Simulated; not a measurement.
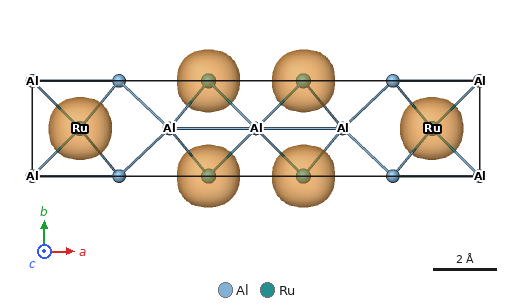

The picture shows: Al₃Ru₂. Isosurface of the valence electron density at 0.6 e/Å³ (orange), seen along the c axis. Sticks mark near contacts.

Space group C2/m; a point of a scan over the structure, not its minimum; a structure from a database of computed crystals, not necessarily the ambient phase; changed on purpose from its base cell (mode 4 frozen in at -0.094 Å, equal normal strain along x and y -0.0133); not relaxed (largest force 0.7 eV/Å); computed pressure about 6 GPa in this cell; computed without spin polarisation; PAW files of the earlier set (soft_1).

Method: DFT PBE, scalar-relativistic, plane waves, PAW.

Core electrons are frozen (PAW), and the valence fields are smoothed inside the atomic spheres.

Input file:

```
crystal:
  lattice:
    - [-1.5300508512, 1.5300508512, 7.1790225487]
    - [1.5300508512, -1.5300508512, 7.1790225487]
    - [1.5300508512, 1.5300508512, -7.1790225487]
  atoms:
    - { symbol: Al, position: [0.0, 0.0, 0.0] }
    - { symbol: Al, position: [0.8061065142, 0.8206397174, 0.0145332032] }
    - { symbol: Al, position: [0.1938934858, 0.1793602826, -0.0145332032] }
    - { symbol: Ru, position: [0.6059929233, 0.5758125146, -0.0301804087] }
    - { symbol: Ru, position: [0.3940070767, 0.4241874854, 0.0301804087] }
basis:
  ecutwfc: 420
kpoints:
  mp_grid: { grid: [18, 18, 18] }
hamiltonian:
  xc: pbe
  pseudopotentials: { kind: paw, paw: { folder: soft_1 } }
scf:
  occupations: { method: gaussian, width: 0.15 }
output:
  forces: true
  stress: true
  eigenvalues: true
  write_density: true
  write_potential: true
  elf: true
  volumetric_format: npy
```

Run with:

```sh
dft run input.yaml --threads 4 --pin off --max-ram 8192MiB --backend cpu --events-out ev --progress --plain --runs-dir out
```

Below, planes, directions and counts refer to the conventional cell (a = 14.68 Å, b = 3.06 Å, c = 3.06 Å, α = 90.00°, β = 102.03°, γ = 90.00°).

> Which contacts does the surface bridge?

At this value the density breaks into separate islands; it holds about 65 % of the electrons treated as valence (semicore included). It bridges none of the near contacts. It is pinched off along the sampled Al–Ru (2.48 Å), Al–Al (2.65 Å), Al–Ru (2.53 Å) and Al–Ru (2.59 Å) contacts. On the grid the lowest density along these lines, outside the cores, is 0.32 e/Å³ (Al–Ru, 2.48 Å), 0.22 e/Å³ (Al–Al, 2.65 Å), 0.3 e/Å³ (Al–Ru, 2.53 Å) and 0.26 e/Å³ (Al–Ru, 2.59 Å).

Timing: the PBE single point behind this (5 atoms in its input) took 43 s (wall time) on 4 threads of Arm Neoverse V2, with a peak memory of 1.9 GiB. The host was shared, so the time is rough. The program was a development build.
